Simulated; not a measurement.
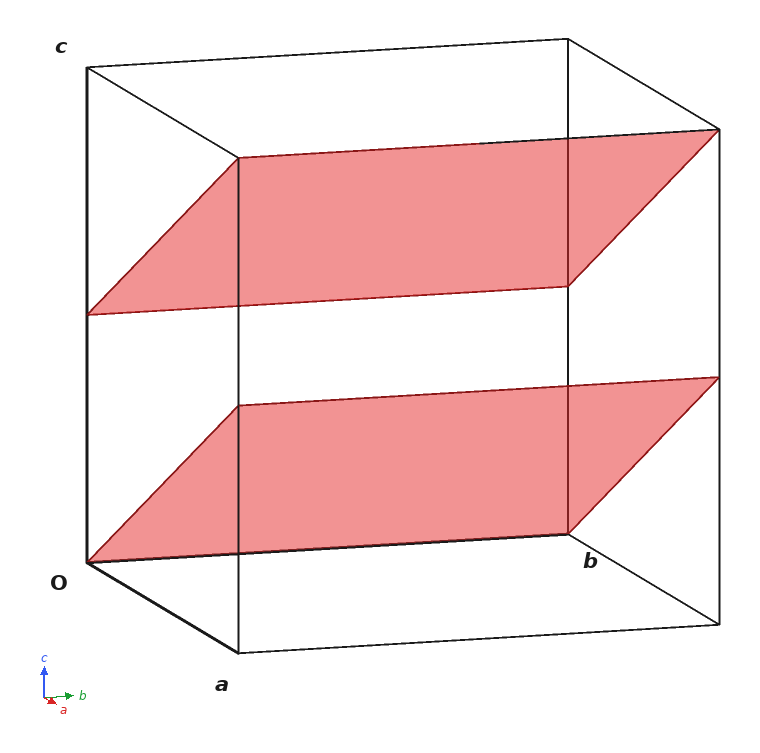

Crystal: RbCaH3, a calculation's input that goes back to an entry of the Crystallography Open Database (an earlier step may have relaxed or displaced it). Every member of one family of equally spaced planes, hx + ky + lz = a whole number, that cuts the unit cell is shaded (one member passes through the origin O). Symmetry computed with spglib at a tolerance of 0.002 Å; standard conventional cell.

a = 4.547 Å, b = 4.547 Å, c = 4.547 Å, α = 90.00°, β = 90.00°, γ = 90.00°.

> Index the planes.

(1 0 −2); the opposite sign names the same planes. The member next to the origin meets the axes a at 1, b never, c at −1/2.

> What is the spacing?

d = 2.033 Å.

> The space group is No. 221, Pm-3m. How many reflections hkl are equivalent to this one (itself included), and does it occur?

24 reflections are equivalent in the Laue class m-3m. The space group allows the reflection.

The calculation behind this (5 atoms in its input) took 6.4 s of wall time on 2 threads (processor not recorded). The program was a development build.
